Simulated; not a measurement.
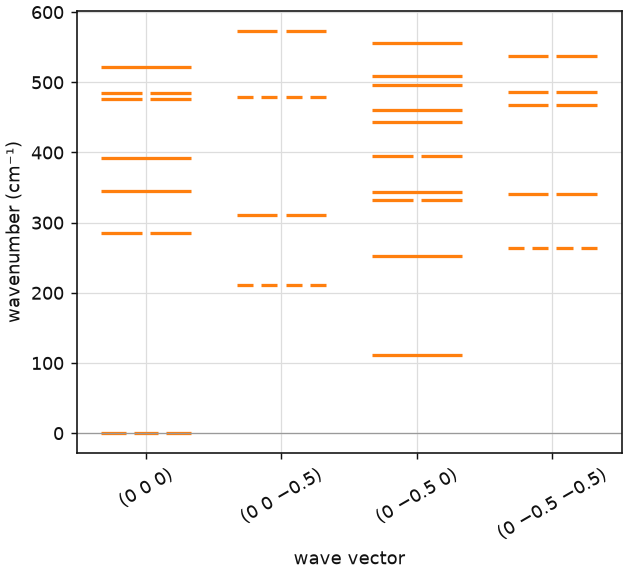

The picture above shows the phonon frequencies at several wave vectors (in fractions of the reciprocal vectors of the given cell) for MgO, space group P6_3/mmc (No. 194). Imaginary frequencies are drawn as negative.

The given structure:
```yaml
crystal:
  lattice:
    - [3.52078, 0.00000, 0.00000]
    - [-1.76039, 3.04909, 0.00000]
    - [0.00000, 0.00000, 4.23818]
  atoms:
    - { symbol: Mg, position: [0.66667, 0.33333, 0.75000] }
    - { symbol: Mg, position: [0.33333, 0.66667, 0.25000] }
    - { symbol: O, position: [0.66667, 0.33333, 0.25000] }
    - { symbol: O, position: [0.33333, 0.66667, 0.75000] }
```

Computed with an electronic-structure code: harmonic phonon frequencies at the irreducible points of a q mesh with atoms at rest in the given cell, q in fractions of the reciprocal cell vectors, no long-range term at q = 0, imaginary frequencies are negative, the first points where there are many; plane waves with PAW datasets. Level: PBE, no spin polarisation.

wave cutoff 420 eV; k mesh 6×6×6; occupations fixed; pressure 0 GPa; phonon method linear response; q mesh 2×2×2.

Question: Are there unstable modes?

Answer: No frequency is imaginary, so the structure is stable to these displacements at the wave vectors computed.

Question: Where does the highest mode lie?

Answer: The highest mode among the wave vectors computed lies at 573.5 cm⁻¹, at (0 0 −0.5) (at the zone centre itself the field of polar modes is left out).

Run time: the PBE phonon run behind this took 2.1 min of wall time on one thread of Arm Neoverse V2, with a peak memory of 0.55 GiB. Command: `dft run input.yaml --threads 1 --pin off --max-ram 2560MiB --backend cpu --events-out ev --progress --plain --runs-dir out`. The host was shared, and the program was a development build.
